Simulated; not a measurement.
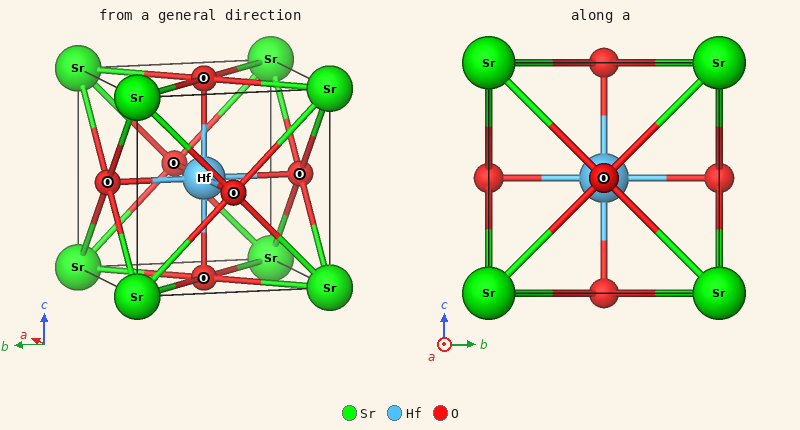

Drawn in the ball-and-stick manner and seen from a general direction and along the a axis. The parallelepiped is the conventional unit cell.

### Find the formula by counting the atoms in the cell.

SrHfO3. The cell holds 1 Sr, 1 Hf, 3 O, counting shared atoms by their share.

### Identify the space group.

Pm-3m (No. 221), with Sr on 1a, Hf on 1b and O on 3c.

### Structure type?

Cubic perovskite.

### How far does the bonding extend?

The bonds build a three-dimensional framework.

Origin of the cell: a structure as deposited in the Crystallography Open Database. Earlier steps of the study may have refined or changed the cell and positions. An electronic-structure calculation with the program was run on it.

At this level of theory the cell isn't at rest (compressed, at 11 GPa), so its distances can differ from those at equilibrium, the more so the softer the solid.

Run time: the run behind this (5 atoms in its input) took 24 s of wall time on 2 threads (processor not recorded). The program was a development build.
